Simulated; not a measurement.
System: TiSi$_{2}$, space group Fddd, 6 atoms in the primitive cell.

```cif
data_structure
_symmetry_space_group_name_H-M 'P 1'
_symmetry_Int_Tables_number 1
_cell_length_a 5.8962
_cell_length_b 4.8498
_cell_length_c 4.7606
_cell_angle_alpha 75.682
_cell_angle_beta 52.843
_cell_angle_gamma 51.475
_cell_volume 83.05
loop_
_atom_site_label
_atom_site_type_symbol
_atom_site_fract_x
_atom_site_fract_y
_atom_site_fract_z
_atom_site_occupancy
Ti1 Ti 0.75000 0.75000 0.75000 1
Ti2 Ti 0.50000 0.50000 0.50000 1
Si1 Si 0.41257 0.08743 0.41257 1
Si2 Si 0.08743 0.41257 0.08743 1
Si3 Si 0.16257 0.83743 0.16257 1
Si4 Si 0.83743 0.16257 0.83743 1
```

PBE, built-in PAW, no spin polarisation, no spin-orbit coupling, 6×6×6 k mesh, 420 eV cutoff, Fermi-Dirac smearing of 0.05 eV.

Predict the main features of the band structure. The path is Γ–Y–T–Z–Γ–X–A1–Y|T–X1|X–A–Z|L–Γ.

A metal: 4 bands cross the Fermi level along this path. Bands cross the Fermi level on Γ–Y, Z–Γ, Γ–X, X–A1, T–X1, X–A and L–Γ, and not on Y–T, T–Z, A1–Y and A–Z. At T the nearest levels lie 0.75 eV below and 0.84 eV above the Fermi level.

The k mesh is thin for a metal, so its Fermi level is uncertain by some hundredths of an eV. The cell is under a strain of −1 % (uniaxial). The cell is at 4 GPa in this functional. The cell is a database's computed one. In reduced coordinates of the cell that was run, Y is (0.5, 0, 0.5), T is (1, 0.5, 0.5), Z is (0.5, 0.5, 0), X is (0, 0.414, 0.414), A1 is (0.5, 0.246, 0.746), X1 is (1, 0.586, 0.586), A is (0.5, 0.754, 0.254) and L is (0.5, 0.5, 0.5).

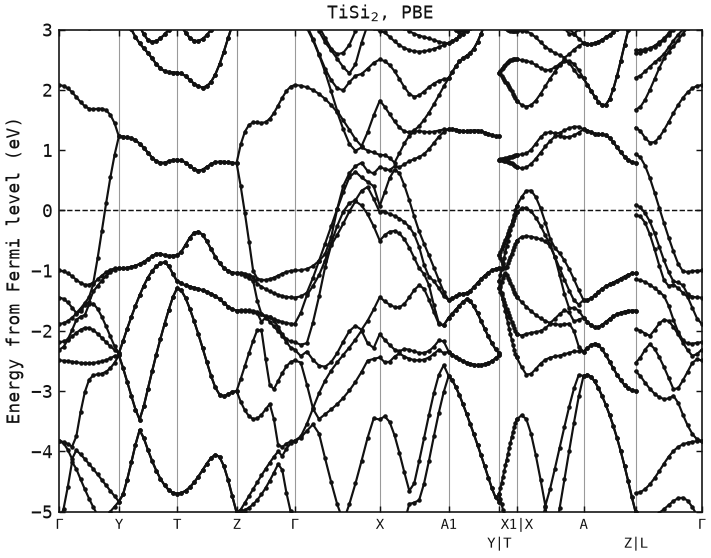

Band structure. Energies are counted from the Fermi level.

The PBE band structure behind this (6 atoms in its input) needed 9.7 s of wall time on 2 threads of Arm Neoverse V1, with a peak memory of 0.46 GiB. Command: `dft run input.yaml --threads 2 --pin off --max-ram 5632MiB --backend cpu --events-out ev --progress --plain --runs-dir out`. The host was shared, so the time is rough. The program was a development build.
